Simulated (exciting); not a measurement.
## A series of single points on CdSe

System: CdSe (Fm-3m, 2 atoms in the cell).
Method: Kohn-Sham DFT of a periodic cell, PBE, all-electron LAPW+lo, shipped species files, no spin polarisation (exciting sodium).

The 7 runs differ only in the geometry, by an even scaling of the cell at fixed fractional positions. The structure derives from a Materials Project entry.

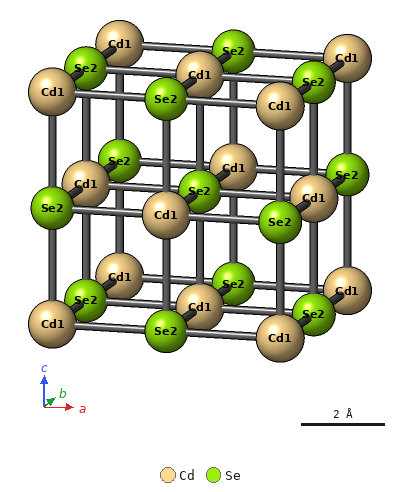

Figure 1. The structure of run 4 (ball-and-stick view of the cell 4 times as large as that of the calculation, set on its symmetry axes, seen slightly off an axis; atoms are numbered from 1 in the order of the input).

### Input of run 4
```
<input>
  <title>CdSe</title>
  <structure speciespath="./" tshift="false">
    <crystal scale="1">
      <basevect>0.000000000000 5.430993513677 5.430993513677</basevect>
      <basevect>5.430993513677 0.000000000000 5.430993513677</basevect>
      <basevect>5.430993513677 5.430993513677 0.000000000000</basevect>
    </crystal>
    <species speciesfile="Cd.xml" rmt="2.3">
      <atom coord="0.000000000000 0.000000000000 0.000000000000"/>
    </species>
    <species speciesfile="Se.xml" rmt="2">
      <atom coord="0.500000000000 0.500000000000 0.500000000000"/>
    </species>
  </structure>
  <groundstate do="fromscratch" ngridk="8 8 8" rgkmax="9" gmaxvr="14" lmaxapw="10" lmaxmat="10" lmaxvr="8" xctype="GGA_PBE" stype="Fermi Dirac" swidth="0.00183747" nempty="10" ValenceRelativity="iora*" epsengy="1e-06" epspot="1e-06" maxscl="80" tforce="true" outputlevel="normal"/>
</input>
```

Command:
```bash
OMP_NUM_THREADS=1 exciting_smp
```

Lattice vectors (Å) and fractional positions of run 4:
```
   0.000000    2.873958    2.873958
   2.873958    0.000000    2.873958
   2.873958    2.873958    0.000000
Cd  0.000000  0.000000  0.000000
Se  0.500000  0.500000  0.500000
```

Run 3 has the same physical settings and fractional positions; its lattice vectors (Å) are:
```
   0.000000    2.854669    2.854669
   2.854669    0.000000    2.854669
   2.854669    2.854669    0.000000
```

### Results, with one run withheld

| run | volume per atom (Å³) | free energy per atom, from the lowest run given (meV) |
| --- | --- | --- |
| 1 | 22.314 | 14.52 |
| 2 | 22.788 | 5.67 |
| 3 | 23.263 | ? |
| 4 | 23.738 | 0.00 |
| 5 | 24.213 | 2.87 |
| 6 | 24.687 | 8.85 |
| 7 | 25.162 | 17.14 |

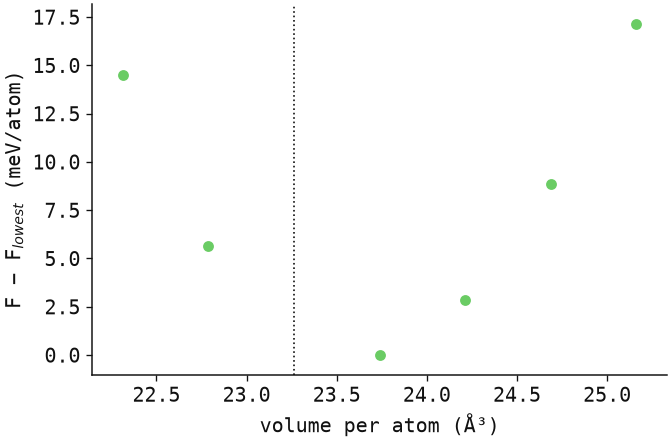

Figure 2. Free energy per atom of the runs given; the dotted line marks run 3.

Fit the runs given and predict run 3.

A cubic polynomial in V^(−2/3) (the Birch–Murnaghan form), fitted to the 6 runs given, misses them by at most 0.17 meV per atom. With x = V^(−2/3) − 0.12092 Å⁻², it reads F = 0.26707 − 861.28 x + 6.7e+05 x² + 2.6046e+06 x³ (meV per atom). At run 3 it gives 0.89 meV per atom, and the run itself gives 1.07. The fit has its minimum at 23.595 Å³ per atom, where V d²F/dV² gives 60.2 GPa: the bulk modulus at this level, since symmetry fixes the shape and the positions.

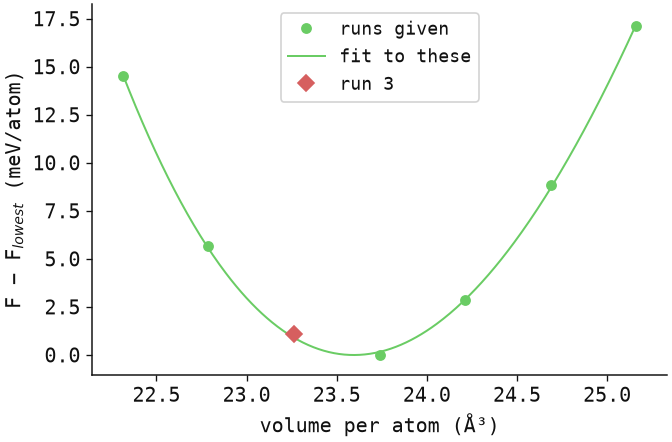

Figure 3. The fit and the withheld run.

### Some lines of the output (run 3)
```
[...]
 Fermi energy                               :         0.20303757
 DOS at Fermi energy (states/Ha/cell)       :         6.84212245
 Absolute change in total energy   (target) :  0.303085E-04  ( 0.100000E-05)
 Total energy                               :     -8026.29599799
 Fermi energy                               :         0.20303755
 DOS at Fermi energy (states/Ha/cell)       :         6.84213419
 Absolute change in total energy   (target) :  0.237229E-05  ( 0.100000E-05)
 Total energy                               :     -8026.29599797
 DOS at Fermi energy (states/Ha/cell)       :         6.84213333
 Absolute change in total energy   (target) :  0.243417E-07  ( 0.100000E-05)
 Total energy                               :     -8026.29599796
 DOS at Fermi energy (states/Ha/cell)       :         6.84213366
 Absolute change in total energy   (target) :  0.812997E-08  ( 0.100000E-05)
 DOS at Fermi energy (states/Ha/cell)       :         6.84213362
```

Wall-clock times with 2 atoms in the input: PBE equation of state (6 runs), 1.9 to 2.4 min each; PBE single point, 2.1 min. They ran on one thread of Intel Xeon Platinum 8559C (Emerald Rapids). The times give a sense of scale, and aren't a controlled comparison. The hosts were shared with other jobs, which can slow a run.
